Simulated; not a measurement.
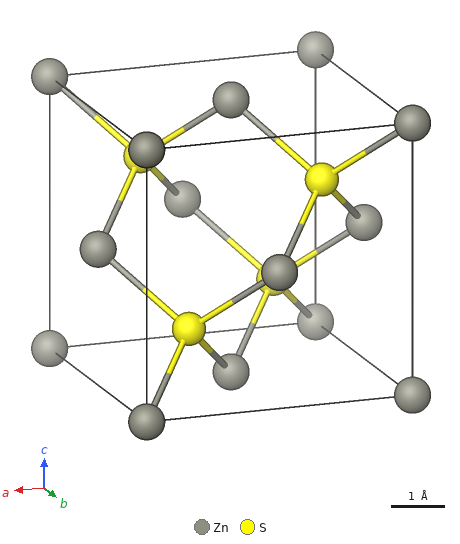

This is solid ZnS (set up in F-43m). Style: ball-and-stick. Shown: the conventional cell (4 times the calculation's cell), from a free direction. Lengths and directions refer to the drawn axes.

Level of theory: DFT, LDA, PAW with the program's default frozen-core files, scalar-relativistic. Set-up: plane-wave cutoff 420 eV; k-point mesh 8 × 8 × 8; occupations fermi dirac; smearing width 0.01 eV; no spin polarisation.

Change: All lengths are scaled by +1.3 % (volume +4.0 %), the atoms keeping their fractional coordinates. No relaxation follows.

What does the calculation give for the changed structure?

Answer. Some distances before and after: S–Zn 2.342 → 2.373 Å. The space group stays F-43m (No. 216). The energy rises by 29.3 meV per atom. Pressure: −4.7 GPa before, −7.0 GPa after. All forces vanish by symmetry.

Time and hardware: of two timed runs behind this (inputs of 2 atoms), the shorter took 3.2 s of wall time and the longer 4.9 s, on one thread of Arm Neoverse V1. The hosts were shared, so the times are rough. The program was a development build.
